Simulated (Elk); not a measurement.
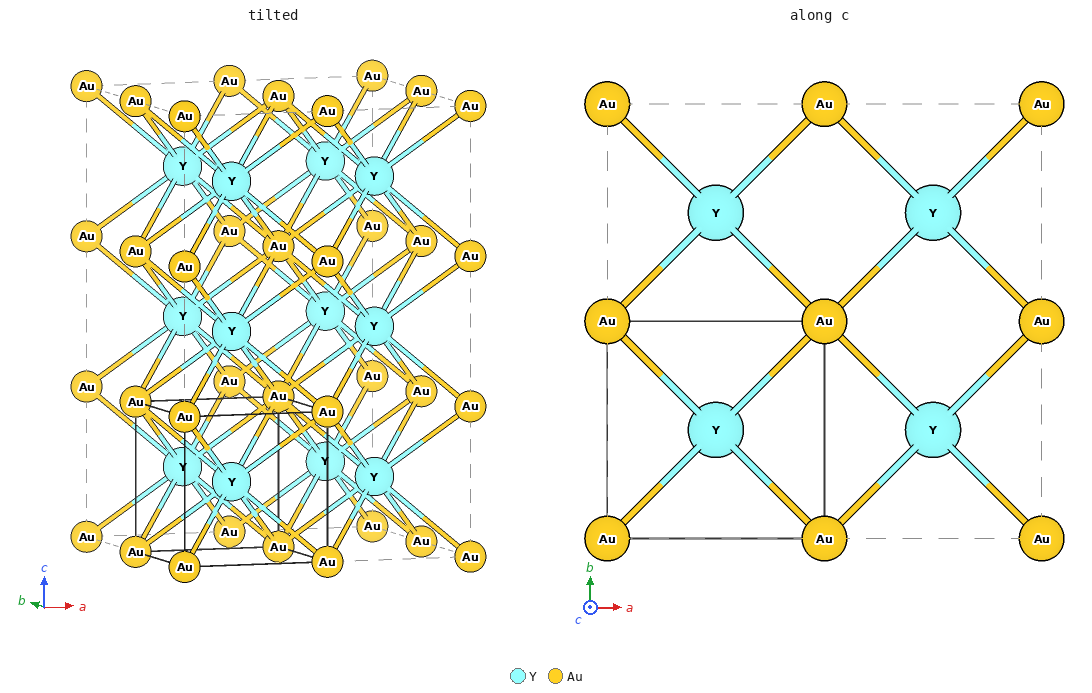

Ball-and-stick drawing of the structure, looking slightly off an axis and along the c axis. The drawing covers 2×2×3 cells, and the solid lines enclose one conventional unit cell.

Caption:

It has the composition YAu. Space group Pm-3m (No. 221), lattice primitive cubic. Prototype: caesium chloride (CsCl, B2) type. One cell contains 1 Y, 1 Au, 2 atoms in all. The neighbours of Y are eight Au in a cubic arrangement. Au is coordinated by eight Y in a cubic arrangement. The bonds build a three-dimensional framework.

Starting structure: a structure as deposited in the Crystallography Open Database. Earlier steps of the study may have refined or changed the cell and positions. Elk was used for an electronic-structure calculation on it.

The Elk run behind this (2 atoms in its input) needed 61 s of wall time on one thread (processor not recorded).
